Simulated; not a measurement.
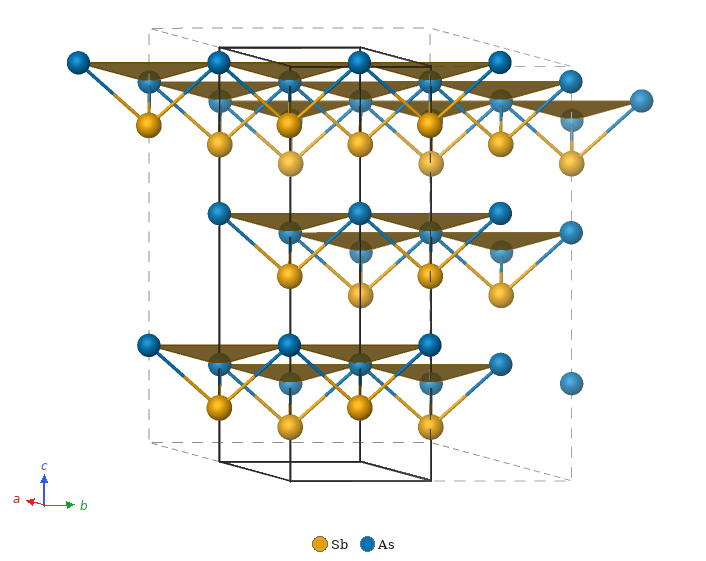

The image is a polyhedral drawing of a crystal, viewed from a general direction. One conventional unit cell is drawn solid; the view covers 2×2×1 cells. Some neighbours outside the box are added.

SbAs, space group R3m (No. 160), a = 4.12 Å, b = 4.12 Å, c = 12.31 Å, α = 90.00°, β = 90.00°, γ = 120.00°.

The calculation used an electronic-structure code, DFT PBEsol, scalar-relativistic, plane waves, PAW, with 420 eV cutoff, k-points about 0.15 Å⁻¹ apart, Gaussian smearing of 0.1 eV, no spin polarisation.

**Does it come out as a metal, or with a gap?**

No gap: in this calculation bands cross the Fermi level.

**Under what pressure is the structure?**

The computed pressure is -8.4 GPa (stretched: it would shrink). The stress isn't hydrostatic: its largest component is 11.1 GPa in size.

The structure comes from a structure listed in the Materials Project. The cell was then strained or its atoms displaced on purpose. The program was used for an electronic-structure calculation on it.

At this level of theory the cell isn't at rest (stretched, at -8 GPa and forces up to 1.3 eV/Å), so its distances can differ from those at equilibrium, the more so the softer the solid.

Time and hardware: the PBEsol single point behind this (2 atoms in its input) needed 11 s (wall time) on one thread (processor not recorded). The program was a development build.
